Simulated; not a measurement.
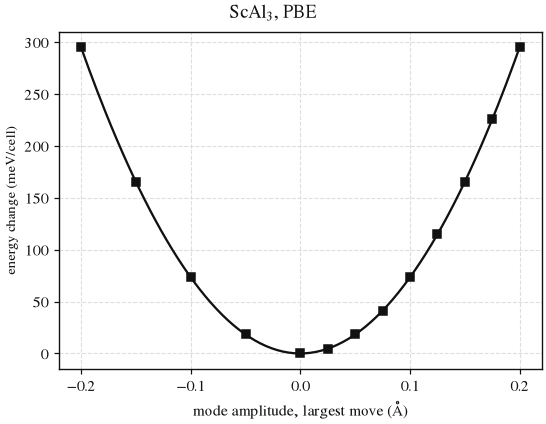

The plot gives the computed energy change against mode amplitude for ScAl₃, space group Pm-3m (No. 221).

Structure:
```xyz
8
Lattice="-4.1053 0.0000 -4.1053 0.0000 -4.1053 -4.1053 -4.1053 -4.1053 0.0000" Properties=species:S:1:pos:R:3 pbc="T T T"
Sc   -4.1053   -4.1053   -4.1053
Sc   -8.2107   -4.1053   -4.1053
Al   -2.0527    0.0000   -2.0527
Al   -2.0527   -4.1053   -2.0527
Al   -4.1053   -2.0527   -2.0527
Al    0.0000   -2.0527   -2.0527
Al   -2.0527   -2.0527    0.0000
Al   -2.0527   -2.0527   -4.1053
```

Displacement pattern for amplitude 1 (x, y, z for each atom, in the order of the cell):
```tsv
atom	x	y	z
Sc1	-0.44	0.00	0.00
Sc2	-0.44	0.00	0.00
Al3	-0.13	0.00	0.00
Al4	-0.13	0.00	0.00
Al5	1.00	0.00	0.00
Al6	1.00	0.00	0.00
Al7	-0.13	0.00	0.00
Al8	-0.13	0.00	0.00
```

How it was computed, with an electronic-structure code: a normal mode of the cell frozen into a crystal at growing amplitude, by plane-wave density functional theory with PAW datasets, free energies less that of the undisturbed cell, pressure positive in compression; scalar-relativistic. Level: PBE, no spin polarisation.

- wave cutoff: 420 eV
- k mesh: 10×10×10
- occupations: Gaussian
- smearing width: 0.15 eV
- k shift: (0, 0, 0) (mesh steps)
- start: relaxed

The points at mode amplitude −0.15, −0.05, 0.1 and 0.2 follow from computed ones by symmetry.

From this curve and the settings, what does the calculation give for the force along the mode and pressure at the same points?

The force along the mode falls from 2.97 eV/Å at mode amplitude −0.200 Å to −2.97 eV/Å at 0.200 Å, and changes sign near 0.000 Å. The pressure goes from 0.986 GPa at mode amplitude −0.200 Å to 0.986 GPa at 0.200 Å, not monotonically, with a low of 0.016 GPa at 0.000 Å.

| mode amplitude, largest move (Å) | force along the mode (eV/Å) | pressure (GPa) |
| --- | --- | --- |
| −0.200 | 2.97 | 0.986 |
| −0.150 | 2.21 | 0.561 |
| −0.100 | 1.47 | 0.258 |
| −0.050 | 0.73 | 0.076 |
| 0.000 | 0.00 | 0.016 |
| 0.025 | −0.37 | 0.031 |
| 0.050 | −0.73 | 0.076 |
| 0.075 | −1.10 | 0.152 |
| 0.100 | −1.47 | 0.258 |
| 0.125 | −1.84 | 0.394 |
| 0.150 | −2.21 | 0.561 |
| 0.175 | −2.59 | 0.758 |
| 0.200 | −2.97 | 0.986 |

Run times: 9 of the runs behind this (PBE single point; inputs of 8 atoms) needed 2.1 to 6.6 s of wall time each (median 5.3 s), on 2 threads of AMD EPYC 9R45 (Zen 5). Launch command: `dft run input.yaml --threads 2 --pin off --max-ram 5120MiB --backend cpu --events-out ev --progress --plain --runs-dir out`. The hosts were shared, and the program was a development build.
